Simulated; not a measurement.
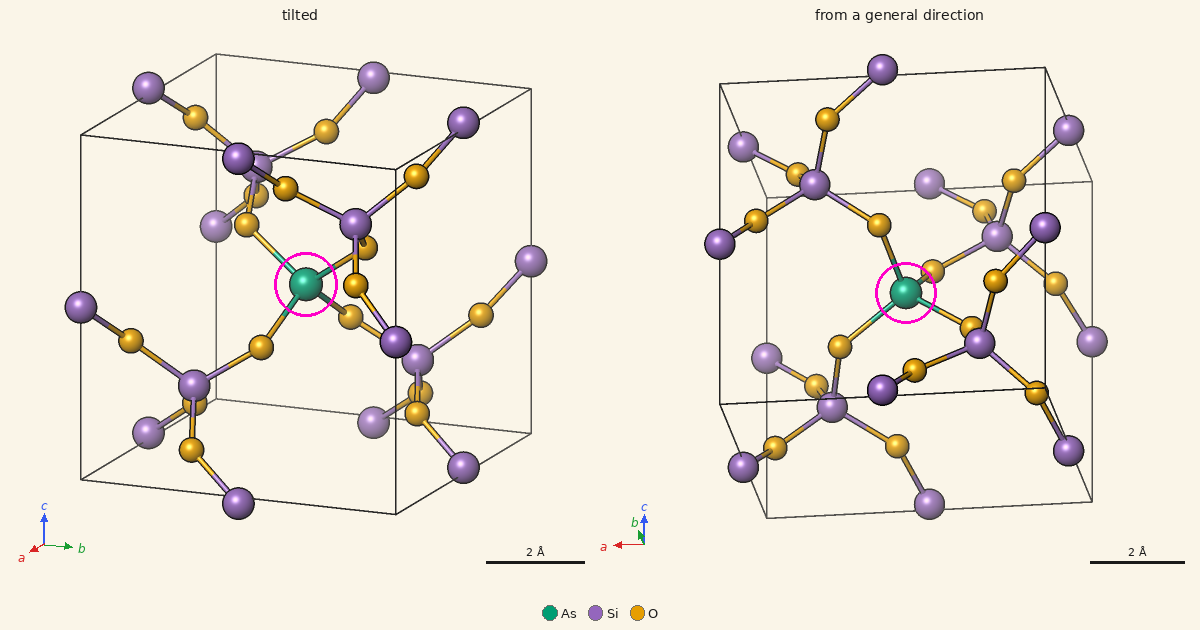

A ball-and-stick rendering, viewed slightly off an axis and from a general direction. The edges of the supercell are marked. The host is SiO$_{2}$, in a cell of 24 sites, and the cell is neutral. A ring marks the defect's site.

**Spot the defect.**

Arsenic on a silicon site (a substitutional impurity). It is bonded to four O in a tetrahedral arrangement at about 1.8 Å.

Run with DFT PBEsol, scalar-relativistic, plane waves, PAW and these settings: wavefunction cutoff 420 eV, a 2×2×2 grid in reciprocal space, Gaussian smearing of 0.02 eV, collinear spins.

**Does the defect carry a magnetic moment?**

Yes, 1.0 μB in the cell.

The atoms were relaxed in the host's cell with DFT PBEsol, scalar-relativistic, plane waves, PAW.

The PBEsol relaxation behind this (24 atoms in its input) took 12 s on 8 threads of Arm Neoverse V2, with a peak memory of 0.72 GiB. The machine was shared with other jobs. The program was a development build.
